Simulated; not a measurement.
# YbMg₁₅O₁₆ (cell charge +1, with a compensating background) (cell with a defect): what the fields show

The calculation's input:

```
crystal:
  lattice:
    - [-4.2535896561, -4.2535896561, -4.2535896561]
    - [-4.2535896561, 4.2535896561, 4.2535896561]
    - [4.2535896561, 4.2535896561, -4.2535896561]
  atoms:
    - { symbol: Yb, position: [0.0, 0.75, 0.25], spin: 1.0 }
    - { symbol: Mg, position: [0.7467576446, 0.75, 0.5032423554] }
    - { symbol: Mg, position: [0.5, 0.75, 0.75] }
    - { symbol: Mg, position: [0.0, 0.25, 0.75] }
    - { symbol: Mg, position: [1.0, 0.0032423554, -0.0032423554] }
    - { symbol: Mg, position: [0.7467576446, 0.0032423554, 0.25] }
    - { symbol: Mg, position: [0.5064847108, 0.0032423554, 0.5032423554] }
    - { symbol: Mg, position: [0.2532423554, 0.0032423554, 0.7564847108] }
    - { symbol: Mg, position: [0.2532423554, 0.75, -0.0032423554] }
    - { symbol: Mg, position: [0.0, 0.4967576446, 0.5032423554] }
    - { symbol: Mg, position: [0.7467576446, 0.4967576446, 0.7435152892] }
    - { symbol: Mg, position: [0.7467576446, 0.2435152892, -0.0032423554] }
    - { symbol: Mg, position: [0.5, 0.25, 0.25] }
    - { symbol: Mg, position: [0.2532423554, 0.2564847108, 0.5032423554] }
    - { symbol: Mg, position: [0.4935152892, 0.4967576446, -0.0032423554] }
    - { symbol: Mg, position: [0.2532423554, 0.4967576446, 0.25] }
    - { symbol: O, position: [0.2648106078, 0.0148106078, 0.25] }
    - { symbol: O, position: [0.0, 0.0148106078, 0.5148106078] }
    - { symbol: O, position: [0.75, 0.0, 0.75] }
    - { symbol: O, position: [0.25, 0.5, 0.75] }
    - { symbol: O, position: [0.25, 0.25, 0.0] }
    - { symbol: O, position: [0.0, 0.25, 0.25] }
    - { symbol: O, position: [0.75, 0.25, 0.5] }
    - { symbol: O, position: [0.5, 0.25, 0.75] }
    - { symbol: O, position: [0.5, 0.0, 0.0] }
    - { symbol: O, position: [0.2648106078, 0.75, 0.5148106078] }
    - { symbol: O, position: [0.0, 0.75, 0.75] }
    - { symbol: O, position: [0.0, 0.4851893922, -0.0148106078] }
    - { symbol: O, position: [0.7351893922, 0.4851893922, 0.25] }
    - { symbol: O, position: [0.5, 0.5, 0.5] }
    - { symbol: O, position: [0.7351893922, 0.75, -0.0148106078] }
    - { symbol: O, position: [0.5, 0.75, 0.25] }
  host:
    lattice:
      - [0.0, 2.126794828, 2.126794828]
      - [2.126794828, 0.0, 2.126794828]
      - [2.126794828, 2.126794828, 0.0]
    atoms:
      - { symbol: Mg, position: [0.0, 0.0, 0.0] }
      - { symbol: O, position: [0.5, 0.5, 0.5] }
total_charge: 1
basis:
  ecutwfc: 420
  xc_grid: 2
kpoints:
  mp_grid: { grid: [2, 2, 2], shift: [0.5, 0.5, 0.5] }
hamiltonian:
  xc: pbe
  hubbard: { sites: [{ species: Yb, l: f, u_eff: 6.0 }] }
scf:
  occupations: { method: gaussian, width: 0.02 }
  lower_state_search: "off"
output:
  forces: true
  stress: false
  eigenvalues: true
  populations: true
  hubbard: { sites: [{ species: Yb, l: f }] }
  charged_corrections:
    defect_position: [0.0, 0.75, 0.25]
    epsilon: [[11.1919, 0.0, 0.0], [0.0, 11.1919, 0.0], [0.0, 0.0, 11.1919]]
  write_density: true
  write_potential: true
  elf: true
  volumetric_format: npy
magnetization:
  spin_polarized: true
relax:
  adjacent_minimum: "off"
  f_tol: 0.03
  max_steps: 40
checkpoint:
  read: start.run
  write: ck
  compress: false
  write_wavefunctions: false
  write_every: 100000
```

Run with:

```sh
dft run input.yaml --threads 8 --pin off --max-ram 16384MiB --backend cpu --events-out ev --progress --plain --runs-dir out
```

The fields are those of the run's last geometry, not of the input's.

Hubbard U of 6 eV on Yb f only; spin-polarised.

The calculation used DFT PBE+U, scalar-relativistic, plane waves, PAW.

In a PAW calculation such maps are meaningful between the atoms, not at the nuclei.

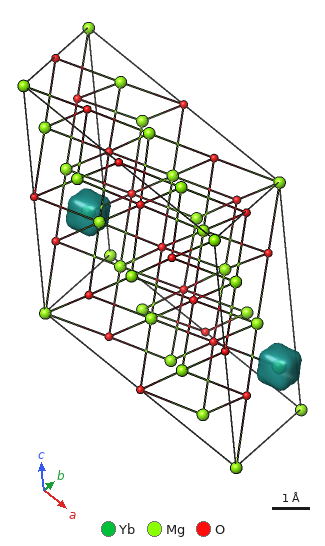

Figure 1. Isosurface of the spin density (up minus down) at +0.3 e/Å³ (teal), seen slightly off an axis. Sticks mark near contacts.

Describe the spin distribution.

The spin density sits on Yb: +1.0 μB in one cell of 32 atoms: a single local moment. The cell of the calculation (32 atoms) carries 1.0 μB of net spin moment.

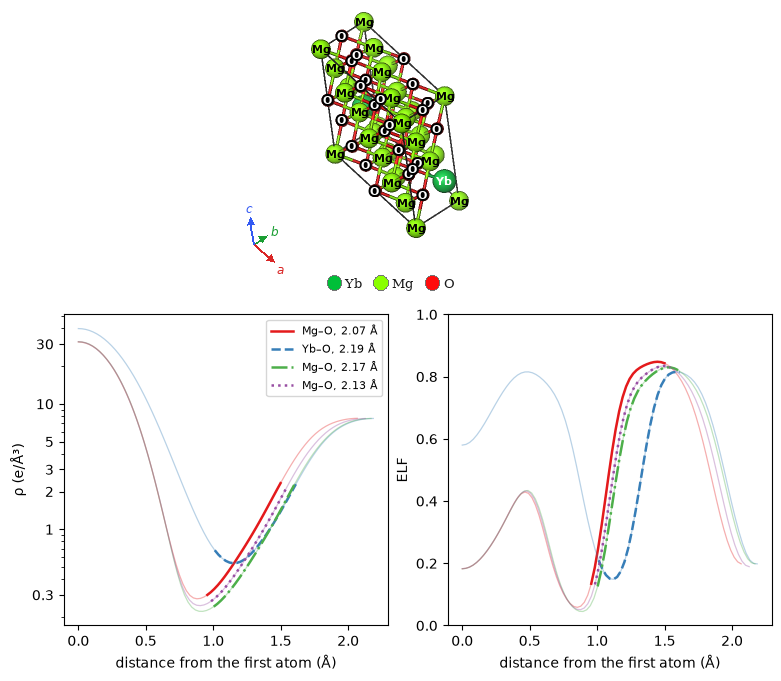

Figure 2. Valence charge density (pseudo) and ELF along straight lines between neighbouring atoms. Thin, pale parts lie inside the atomic spheres. The structure is drawn too.

What can be read from the curves?

Mg–O (2.07 Å): the density is about 0.36 e/Å³ at the midpoint; the ELF peaks at about 0.85 in the valence shell of O, 0.6 Å from its nucleus, and is about 0.30 at the midpoint: a closed-shell, largely ionic contact.
Yb–O (2.19 Å): ρ at the midpoint is about 0.56 e/Å³; the ELF peaks at about 0.80 in the valence shell of O, 0.6 Å from its nucleus, and drops to about 0.15 between the two atoms; no localised pair shows between them.
Mg–O (2.17 Å): ρ at the midpoint is about 0.29 e/Å³; the ELF peaks at about 0.85 in the valence shell of O, 0.7 Å from its nucleus, and is about 0.30 at the midpoint (a closed-shell, largely ionic contact).
Mg–O (2.13 Å): the density is about 0.32 e/Å³ at the midpoint; the ELF peaks at about 0.85 in the valence shell of O, 0.6 Å from its nucleus, and is about 0.30 at the midpoint; a largely ionic contact.

Metal or insulator at this level of theory?

It is gapped, with a Kohn–Sham gap of 2.9 eV on the k-point mesh (the band edges may lie off the mesh, which would make the gap smaller).

The PBE+U relaxation behind this (32 atoms in its input) took 53 s on 8 threads of Intel Xeon at 2.5 GHz (Skylake/Cascade Lake), with a peak memory of 1.3 GiB. The machine was shared with other jobs. The program was a development build.
